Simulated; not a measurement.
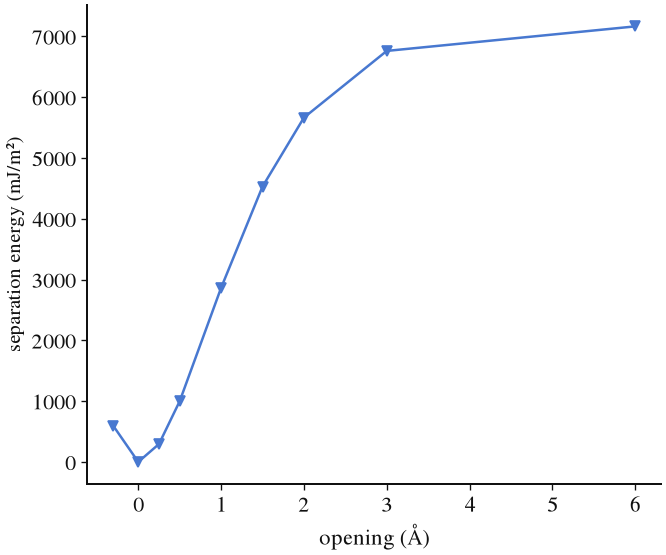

Plotted: separation energy against opening for TaRu, space group P4/mmm (No. 123).

Starting cell:
```xyz
6
Lattice="-2.1377 2.1382 0.0000 -2.1377 -2.1382 0.0000 0.0000 0.0000 10.1699" Properties=species:S:1:pos:R:3 pbc="T T T"
Ta   -2.1377    0.0000    9.3224
Ta   -2.1377    0.0000    2.5425
Ta   -2.1377    0.0000    5.9325
Ru   -4.2755    0.0000    7.6274
Ru   -4.2755    0.0000    0.8475
Ru   -4.2755    0.0000    4.2375
```

Calculation: rigid opening of a crystal across a plane by lengthening cell vector c along the normal, one cut a cell, unrelaxed, by plane-wave density functional theory with PAW datasets, free energies less that of the undisturbed cell; scalar-relativistic. Level: PBEsol, no spin polarisation.

wave cutoff 420 eV; k mesh 19×19×6; occupations Gaussian; smearing width 0.15 eV; k shift (0, 0, 0) (mesh steps); start relaxed; height of the cut 0 (fraction of cell vector c).

From this curve and the settings, what does the calculation give for the traction at the same points?

The traction goes from −45.72 GPa at opening −0.30 Å to 0.03 GPa at 6.00 Å, not monotonically, with a high of 37.60 GPa at 1.00 Å.

```
opening (Å)  traction (GPa)
      -0.30          -45.72
       0.00            0.38
       0.25           21.57
       0.50           33.31
       1.00           37.60
       1.50           28.03
       2.00           17.80
       3.00            5.88
       6.00            0.03
```

Time and hardware: 9 of the runs behind this (PBEsol single point; inputs of 6 atoms) took 32 to 84 s of wall time each (median 58 s), on 2 threads of Intel Xeon Platinum 8375C (Ice Lake) or Intel Xeon Platinum 8488C (Sapphire Rapids). Launch command: `dft run input.yaml --threads 2 --pin off --max-ram 5120MiB --backend cpu --events-out ev --progress --plain --runs-dir out`. The hosts were shared, so the times are rough. The program was a development build.
